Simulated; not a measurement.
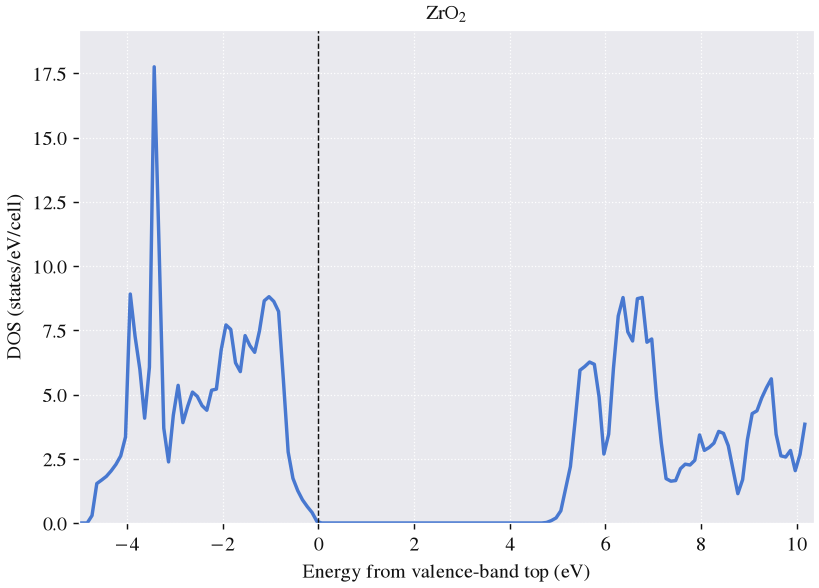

Density of states. Energies are counted from the top of the valence band.

Input of the run:

```yaml
crystal:
  lattice:
    - [4.8677074977, 0.0, 0.0]
    - [0.0, 4.8677074977, 0.0]
    - [0.0, 0.0, 3.2587998175]
  atoms:
    - { symbol: Zr, position: [0.5, 0.5, 0.5] }
    - { symbol: Zr, position: [0.0, 0.0, 0.0] }
    - { symbol: O, position: [0.30559733, 0.69440267, 0.0] }
    - { symbol: O, position: [0.80559733, 0.80559733, 0.5] }
    - { symbol: O, position: [0.19440267, 0.19440267, 0.5] }
    - { symbol: O, position: [0.69440267, 0.30559733, 0.0] }
hamiltonian:
  xc: pbesol
  pseudopotentials: { kind: paw }
  hubbard: { sites: [{ species: Zr, l: d, u_eff: 8.0 }] }
kpoints:
  mp_grid: { grid: [5, 5, 6] }
scf:
  occupations: { method: fermi_dirac, width: 0.05 }
  n_extra_bands: 15
output:
  forces: true
  stress: true
  eigenvalues: true
  dos: { projected: false, de: 0.05, nscf_kmesh: { grid: [8, 8, 9] } }
  write_density: true
  write_potential: true
  elf: true
  volumetric_format: npy
```

System: rutile-type ZrO₂, space group P4_2/mnm (No. 136), 6 atoms in the cell.

Computed with an electronic-structure code: PBEsol, Zr d U = 8 eV, built-in PAW, no spin polarisation, no spin-orbit coupling, 5×5×6 k mesh in the self-consistent step, 420 eV cutoff, Fermi-Dirac smearing of 0.05 eV.

Q: Is there a gap at the Fermi level, and how wide?

A: There is a gap; over the k points computed it is 4.70 eV.

Q: Where is the tallest peak of the filled states in the window?

A: Within the window shown, the tallest peak of the filled states lies 3.4 eV under the valence-band top, at about 18 states per eV and cell.

The density of states comes from the program's own step for it, whose mesh and broadening can differ from those of the self-consistent step. Odd divisions of the mesh miss points on the zone boundary, where band edges often lie, so the gap on the mesh can be too wide. The PAW data sets were made with another functional. The cell is at 7 GPa in this functional. The usual form of ZrO2 is monoclinic.

Timing: the run behind this (6 atoms in its input) took 5.8 s (wall time) on 2 threads of Arm Neoverse V2. Launch command: `dft run input.yaml --threads 2 --pin off --max-ram 5632MiB --backend cpu --events-out ev --progress --plain --runs-dir out`. The host was shared with other jobs. The program was a development build.
